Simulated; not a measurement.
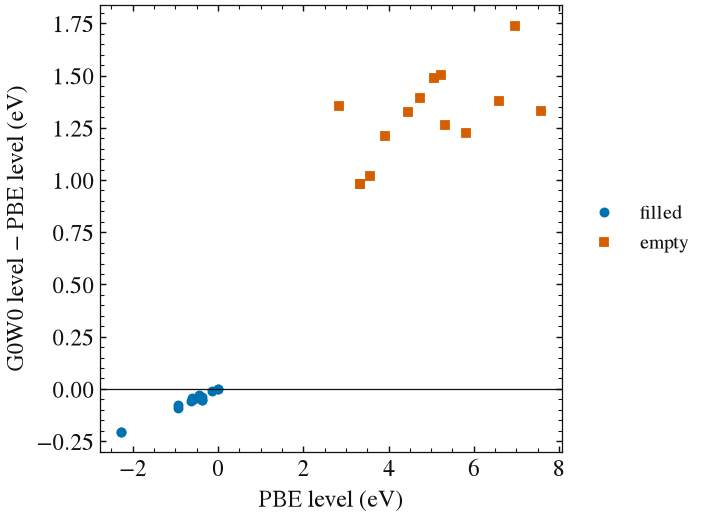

Change of each level from PBE to G0W0 against its PBE energy, both sets counted from their own valence top.

System: AlGaN₂, space group P-4m2, 4 atoms in the cell, relaxed with r2SCAN; a = 3.138 Å, c = 4.423 Å (tetragonal axes). Starting point: PBE, built-in PAW set, no spin polarisation, no spin-orbit coupling, 4×4×4 k mesh, 420 eV cutoff, fixed occupations. Many-body step: G0W0 with empty bands 130, screening cutoff 120 eV and frequency treatment contour deformation.

**What does G0W0 do to the gap?**

Over the k points that were corrected, the smallest gap goes from 2.85 eV in PBE (direct at Γ) to 4.20 eV in G0W0 (direct at Γ), a change of +1.35 eV (+48 %).

**What are the quasiparticle weights at the band edges?**

The quasiparticle weight (renormalisation factor) lies between 0.76 and 0.82 for the top filled and first empty levels.

**Is the correction a rigid shift of the empty levels?**

Counted from the valence top, the lowest empty level moves by +1.35 eV at Γ, +0.98 eV at M and +1.50 eV at R; over the 7 points that were corrected the shifts run from +0.98 to +1.74 eV: a spread of 0.76 eV on a mean of 1.38 eV, so one scissor shift doesn't describe this level. Only two empty levels a point were corrected, so a higher one could drop under them. The top filled level also moves against the valence top, by −0.20 eV at M.

```csv
k point,PBE direct gap (eV),G0W0 direct gap (eV)
Γ,2.85,4.20
M,5.59,6.77
R,5.77,7.32
```

The k mesh is coarse (spacing up to 0.50 Å⁻¹), so the values aren't converged. The filled d shell of Ga makes such GW gaps lie low. The cell comes from a database of computed structures, and whether it is the stable form of this composition wasn't checked. Bands, cutoffs and mesh are finite, so these values aren't at the basis limit.

The run behind this (4 atoms in its input) took 24 s of wall time on 2 threads of Arm Neoverse V2, with a peak memory of 0.39 GiB. The command was `dft run input.yaml --threads 2 --pin off --max-ram 2211MiB --backend cpu --events-out ev --progress --plain --runs-dir out`. The host was shared, and the program was a development build.
